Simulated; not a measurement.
**RbCl (Pm-3m): convergence test of the k-point mesh from a Python script**

How fine a k-point mesh does RbCl (Pm-3m) need? Wanted for RbCl (Pm-3m): a convergence test of the k-point mesh.

Program: the Python package of the program. Level of theory: DFT PBEsol, plane waves, PAW. These are calculated values, not measurements.

## 1. Starting point

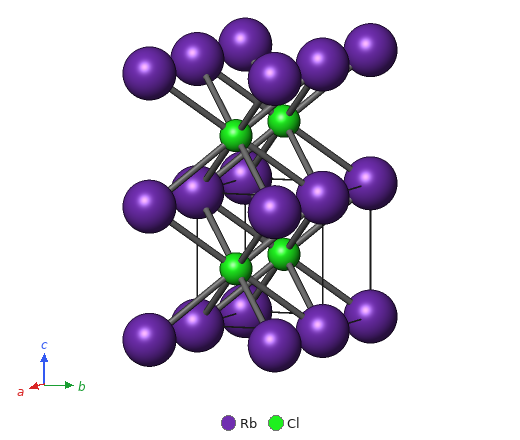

The structure that the script starts from, seen slightly off an axis (rubidium purple, chlorine green). 2×1×2 cells are drawn. Atoms on cell faces are repeated.

POSCAR, read by the script:

```text
RbCl
1.0
   3.93597051    0.00000000    0.00000000
   0.00000000    3.93597051    0.00000000
   0.00000000    0.00000000    3.93597051
Rb Cl
1 1
Direct
   0.00000000    0.00000000    0.00000000
   0.50000000    0.50000000    0.50000000
```

## 2. Script

rbcl_kconv.py reads:

```python
# -*- coding: utf-8 -*-
import warnings

import dft as az
from ase.io import read
import matplotlib.pyplot as plt

CUTOFF = 450
OCCUPATIONS = "fixed"
FUNCTIONAL = "PBEsol"


def main():
    warnings.simplefilter("ignore", az.DeckWarning)

    atoms = read("POSCAR", format="vasp")
    structure = az.Crystal.from_ase(atoms)

    base = structure.calculation()
    base = base.basis(CUTOFF).occupations(OCCUPATIONS)
    base = base.functional(FUNCTIONAL)
    base = base.stress()

    rows = []
    for value in [(2, 2, 2), (3, 3, 3), (4, 4, 4), (5, 5, 5), (6, 6, 6), (7, 7, 7)]:
        summary = base.kpoints(mesh=value).run(threads=1).report
        rows.append((value, summary["free_energy_ev"] / len(summary["lattice"]["sites"]), summary["n_iterations"], sum(summary["stress_gpa"][i][i] for i in range(3)) / 3, summary["n_kpoints"]))

    print("        mesh   F/atom (eV)    iterations       P (GPa)      k-points")
    for row in rows:
        print(f"{str(row[0]):>12s}  {row[1]:12.5f}  {row[2]:12d}  {row[3]:12.3f}  {row[4]:12d}")

    for row in rows[:-1]:
        shift = 1000 * (row[1] - rows[-1][1])
        print(f"{row[0]}: {shift:+.2f} meV/atom" + ("  (within 5 meV)" if abs(shift) < 5 else ""))
    plt.figure(figsize=(4.5, 3))
    plt.plot([str(row[0]) for row in rows], [1000 * (row[1] - rows[-1][1]) for row in rows], "o-")
    plt.xlabel("mesh")
    plt.ylabel("F - F(last) (meV/atom)")
    plt.tight_layout()
    plt.savefig("kconv.png", dpi=100)


if __name__ == "__main__":
    main()
```

## 3. The calls as engine input

The engine receives this input (first run):

```yaml
crystal:
  lattice:
    - [3.93597051, 0.0, 0.0]
    - [0.0, 3.93597051, 0.0]
    - [0.0, 0.0, 3.93597051]
  atoms:
    - { symbol: Rb, position: [0.0, 0.0, 0.0] }
    - { symbol: Cl, position: [0.5, 0.5, 0.5] }
basis:
  ecutwfc: 450.0
kpoints:
  mp_grid:
    grid: [2, 2, 2]
hamiltonian:
  xc: pbesol
scf:
  occupations:
    method: fixed
output:
  stress: true
```

## 4. Running it

Run with:

```bash
> python rbcl_kconv.py
```

Output:

```text
        mesh   F/atom (eV)    iterations       P (GPa)      k-points
   (2, 2, 2)   -2140.71966             6         0.361             4
   (3, 3, 3)   -2140.79875             6        -0.597             4
   (4, 4, 4)   -2140.80425             6        -0.673            10
   (5, 5, 5)   -2140.80485             6        -0.683            10
   (6, 6, 6)   -2140.80493             6        -0.685            20
   (7, 7, 7)   -2140.80494             6        -0.685            20
(2, 2, 2): +85.28 meV/atom
(3, 3, 3): +6.18 meV/atom
(4, 4, 4): +0.69 meV/atom  (within 5 meV)
(5, 5, 5): +0.08 meV/atom  (within 5 meV)
(6, 6, 6): +0.01 meV/atom  (within 5 meV)
```

Wall time 5 s (1 thread of Arm Neoverse V2, shared host); peak memory 0.43 GiB.

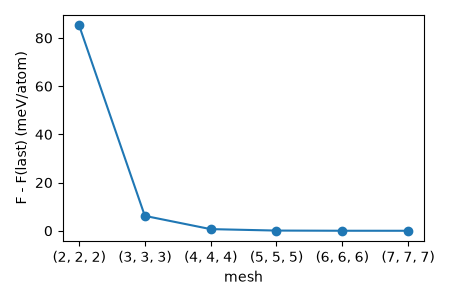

kconv.png, as the script drew it.

## 5. What changed from run to run

The engine's inputs for some of the other runs:

Run 2, against run 1:

```diff
@@ -13 +13 @@
-    grid: [2, 2, 2]
+    grid: [3, 3, 3]
```

Run 3, against run 1:

```diff
@@ -13 +13 @@
-    grid: [2, 2, 2]
+    grid: [4, 4, 4]
```

Run 5, against run 1:

```diff
@@ -13 +13 @@
-    grid: [2, 2, 2]
+    grid: [6, 6, 6]
```

Lines on the test bed's own set-up are left out of the output.

A comment line of the script is reworded here; the code is as run.

## 6. What each run gave

From the records of these 6 runs:

```
run     k mesh  energy from run 6 (meV/atom)  pressure (GPa)  gap on the mesh (eV)  SCF cycles  CPU time (s)
  1  [2, 2, 2]                         85.28            0.36                  4.70           6          0.37
  2  [3, 3, 3]                          6.18           -0.60                  4.85           6          0.27
  3  [4, 4, 4]                          0.69           -0.67                  4.77           6          0.42
  4  [5, 5, 5]                          0.08           -0.68                  4.81           6          0.46
  5  [6, 6, 6]                          0.01           -0.68                  4.77           6          0.76
  6  [7, 7, 7]                          0.00           -0.68                  4.79           6          0.76
```

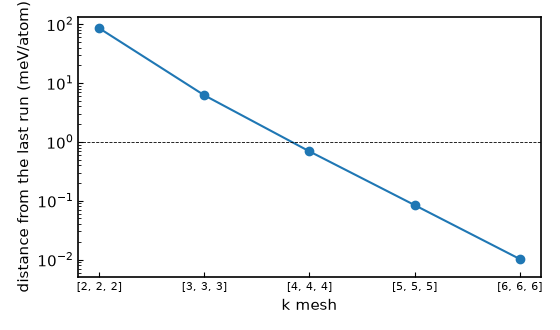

How far each run lies from the last one; the dashed line marks 1 meV/atom.

## 7. Summary of results

| quantity | value |
| --- | --- |
| runs compared | 6 |
| last run but one, from the last | +0.01 meV/atom |
| within 5 meV/atom of the last run from | [4, 4, 4] |

**Reading.** From 4×4×4 on it stays within 5 meV an atom of the value at 7×7×7; the first row (2×2×2) is off by 85.3 meV and the last but one by 0.01 meV. The pressure moves from 0.36 to -0.68 GPa. Pressure is positive in compression. This cell is a computed structure, which may not be the phase found in nature. Shifts are counted from the finest mesh, which is itself no proven limit.
